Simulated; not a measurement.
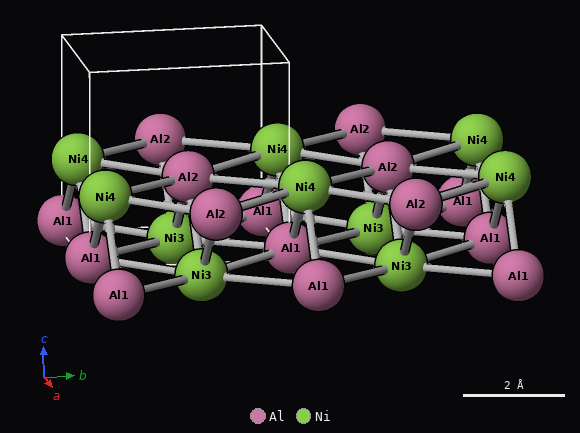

Starting structure of solid AlNi (set up in P-1). Style: ball-and-stick. Shown: the cell of the calculation, repeated 2 × 2 × 1 with one cell outlined, slightly off an axis.

Case: a zone-boundary wave of random shape, sigma 0.1 Å; relaxed back.

The calculation used an electronic-structure code, DFT r2SCAN, scalar-relativistic, plane waves, PAW.

Input file:
```yaml
crystal:
  lattice:
    - [-2.0223875562, 2.0221673115, 0.0]
    - [2.0223875562, 2.0221673115, 2.8700173316]
    - [2.0223875562, 2.0221673115, -2.8700173316]
  atoms:
    - { symbol: Al, position: [1.0017239075, 0.0058962585, 0.0555043068] }
    - { symbol: Al, position: [0.9982760925, 0.4941037415, 0.4444956932] }
    - { symbol: Ni, position: [0.4462883684, 0.497755111, 1.026635926] }
    - { symbol: Ni, position: [0.5537116316, 0.002244889, 0.473364074] }
basis:
  ecutwfc: 500
kpoints:
  mp_grid: { grid: [12, 8, 8] }
hamiltonian:
  xc: r2scan
scf:
  occupations: { method: gaussian, width: 0.15 }
output:
  forces: true
  stress: true
  eigenvalues: true
  write_density: true
  write_potential: true
  elf: true
  volumetric_format: npy
relax:
  adjacent_minimum: "off"
  f_tol: 0.01
  max_steps: 80
  cell: { stress_tol: 0.1 }
```

Launched with:
```bash
dft run input.yaml --threads 2 --pin off --max-ram 5120MiB --backend cpu --events-out ev --progress --plain --runs-dir out
```

**Predict the outcome.**

The largest moves relative to the cell, 0.23 Å, are those of Al1 and Al2. Al1 goes roughly along −c. Largest moves by element: Al 0.23 Å, Ni 0.19 Å. The drawn cell changes at constant volume: a 2.860 → 2.851 Å (−0.3 %), b = c 4.052 → 4.058 Å (+0.2 %), α 90.2° → 90.0°. Some distances before and after: Al1–Ni4 2.838 → 2.480 Å, Al1–Ni4 (another image) 2.123 → 2.480 Å, Al1–Ni4 (another image) 2.684 → 2.480 Å, Al1–Ni4 (another image) 2.315 → 2.480 Å. Within 0.06 Å the space group is P-1 at the start and Pm-3m at the end; at a tighter tolerance it can be lower. After 4 accepted moves (5 points after the start) the energy has fallen by 1.300 eV per cell of the calculation. Largest force component: 2.5 eV/Å at the start, 0.00015 eV/Å at the end. The pressure goes from 13.55 to −0.01 GPa. The SCF was repeated once at an unchanged geometry on a basis and grid sized afresh for the cell, which shifted the energy by less than 0.05 meV per cell of the calculation at most.

Step by step:

```csv
step,"E − E(0), meV/atom","largest force component, eV/Å","pressure, GPa","volume, Å³/atom",note
0,0.00,2.4967,13.55,11.737,
1,-213.98,1.3719,10.25,11.370,
2,-316.34,0.0229,-5.56,12.145,
3,-325.04,0.0016,0.10,11.731,
4,-325.11,0.0002,-0.01,11.738,
5,-325.11,0.0001,-0.01,11.738,"same geometry, new basis"
```

The end point in the same view:

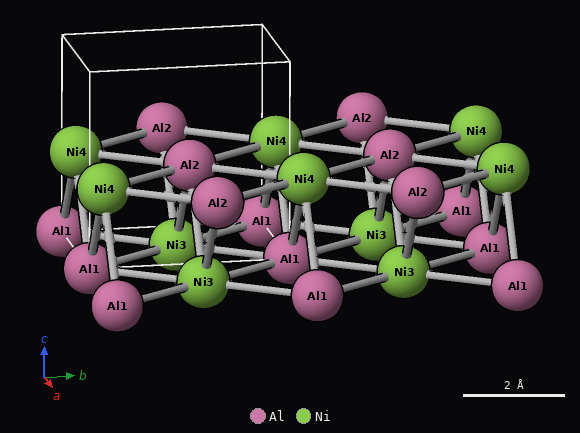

Limits of the set-up: an element that often carries a moment was run without spin polarisation.

Timing: the r2SCAN cell relaxation behind this (4 atoms in its input) took 3.3 min of wall time on 2 threads of Intel Xeon at 2.7 GHz, with a peak memory of 0.87 GiB. The host was shared with other jobs. The program was a development build.
